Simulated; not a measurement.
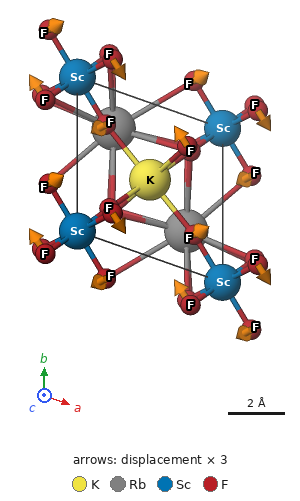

A relaxation of solid KRb2ScF6 (built on the measured structure type). The starting structure is drawn; orange arrows show the displacements (the part carried along by the change of the cell is left out), 3 times their true length.

Style: ball-and-stick. Shown: the cell of the calculation, along the c axis.

Computed with an electronic-structure code, DFT, PBE, plane waves, PAW.

Input file:
```yaml
crystal:
  lattice:
    - [-3.183, 3.183, 4.508]
    - [3.183, -3.183, 4.508]
    - [3.183, 3.183, -4.508]
  atoms:
    - { symbol: K, position: [0.5, 0.5, 0.0] }
    - { symbol: Rb, position: [0.25, 0.75, 0.5] }
    - { symbol: Rb, position: [0.75, 0.25, 0.5] }
    - { symbol: Sc, position: [0.0, 0.0, 0.0] }
    - { symbol: F, position: [0.221, 0.221, 0.0] }
    - { symbol: F, position: [0.779, 0.779, 0.0] }
    - { symbol: F, position: [0.243, 0.196, 0.439] }
    - { symbol: F, position: [0.196, 0.757, 0.953] }
    - { symbol: F, position: [0.757, 0.804, 0.561] }
    - { symbol: F, position: [0.804, 0.243, 0.047] }
kpoints:
  mp_grid: { grid: [6, 6, 6] }
hamiltonian:
  xc: pbe
scf:
  occupations: { method: fermi_dirac, width: 0.02 }
relax:
  f_tol: 0.005
  cell: {}
```

Run as
```bash
dft run input.yaml --threads 2 --pin off --max-ram 29491MiB --backend cpu --events-out ev --progress --plain --runs-dir out
```

Which element moves most?

Fluorine: up to 0.30 Å, against 0.00 Å for potassium.

Describe the change and its energy.

The energy falls by 17.1 meV per atom in 7 accepted moves (9 points after the start). The largest force component goes from 0.52 to 0.0027 eV/Å. The pressure goes from 3.27 to 0.02 GPa. At 2 points the geometry stayed and the basis and grid were re-selected for the new cell (energy shift of 2.3 meV per atom at most each time). The largest moves relative to the cell, 0.30 Å, are those of F7, F8, F9 and F10. F7 goes along [1 −1 0]. K and Rb and Sc stay in place. Cell: a = b = c 6.371 → 6.491 Å (+1.9 %), α 120.0° → 120.7°, β 120.0° → 120.7°, γ 89.9° → 88.8°. Volume +4.7 %. Among the contacts that change: Rb2–F10 3.349 → 3.633 Å, Rb2–F10 (another image) 3.052 → 2.927 Å, K1–F10 2.534 → 2.619 Å, K1–F5 2.515 → 2.597 Å. Among the angles between lasting bonds that change: K1–F10–Sc4 169.1° → 154.3°, Rb2–F10–Rb3 95.2° → 104.8°, Rb2–F10–Sc4 99.2° → 104.4°. The space group stays I4/m (No. 87). The run took 52 s on 2 threads of AMD EPYC 7R13 Processor (Zen 3) (shared host), peak memory 0.79 GiB.
